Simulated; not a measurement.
A periodic structure is given below.

```cif
data_structure
_symmetry_space_group_name_H-M 'P 1'
_symmetry_Int_Tables_number 1
_cell_length_a 4.8683
_cell_length_b 4.8683
_cell_length_c 3.2566
_cell_angle_alpha 90.000
_cell_angle_beta 90.000
_cell_angle_gamma 90.000
_cell_volume 77.18
loop_
_atom_site_label
_atom_site_type_symbol
_atom_site_fract_x
_atom_site_fract_y
_atom_site_fract_z
_atom_site_occupancy
Zr1 Zr 0.00000 0.00000 0.00000 1
Zr2 Zr 0.50000 0.50000 0.50000 1
O1 O 0.19421 0.19421 0.50000 1
O2 O 0.30579 0.69421 0.00000 1
O3 O 0.69421 0.30579 0.00000 1
O4 O 0.80579 0.80579 0.50000 1
```

Q: Work out the structure from the coordinates.

A: Chemical formula ZrO$_{2}$. The atoms follow space group P4_2/mnm (No. 136); the Bravais lattice is primitive tetragonal. The prototype is rutile. The cell has 6 atoms, namely 2 Zr, 4 O. The polyhedra are ZrO6 octahedra; they share corners and edges. Zr is surrounded by six O in a distorted octahedral arrangement at 2.11 Å. The neighbours of O are three Zr at 2.11 Å. Some metal-metal contacts may not be counted. The bonds build a three-dimensional framework.

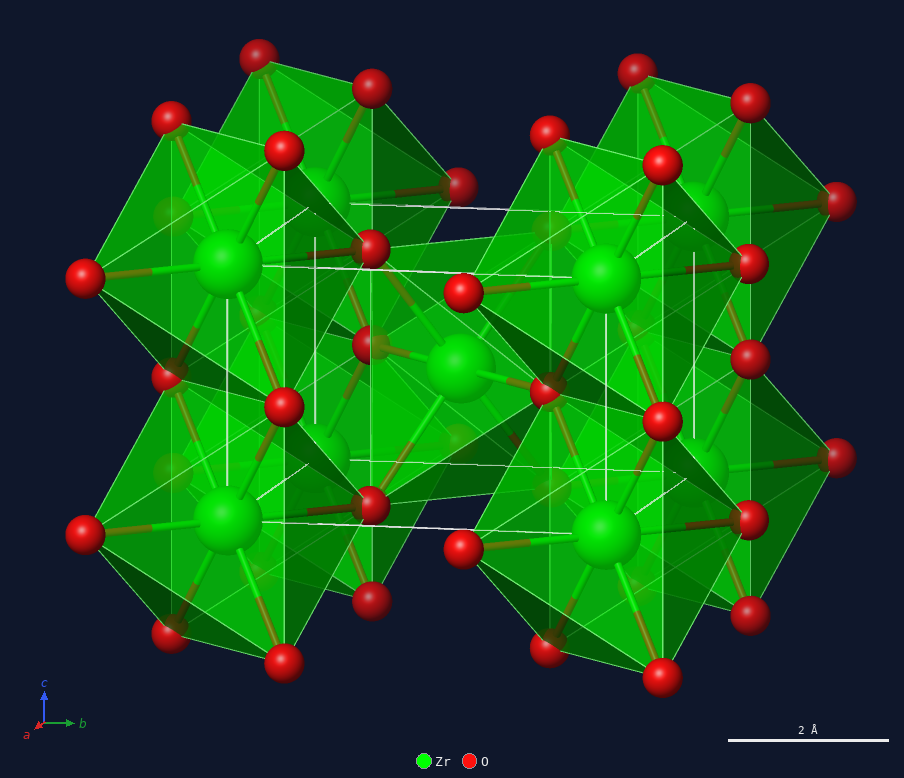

Polyhedral drawing of the structure, looking slightly off an axis. One conventional unit cell is framed, with atoms on its boundary repeated. Some neighbours outside the box are added.

The structure comes from a structure listed in the Materials Project, with elements exchanged, so it need not be a known form of the compound. Earlier steps of the study, as a rule a relaxation of our own, may have changed the cell and positions, so they can lie some per cent off the listed ones. It went into a calculation with the program.

Cost: the run behind this (6 atoms in its input, 2 SCF iterations) took 19 s on one thread of virtual AMD Turin (Zen 5), with a peak memory of 0.59 GiB. The command was `dft run input.yaml --threads 1 --pin off --max-ram 2560MiB --backend cpu --events-out ev --progress --plain --runs-dir out`. The host was shared with other jobs. The program was a development build.
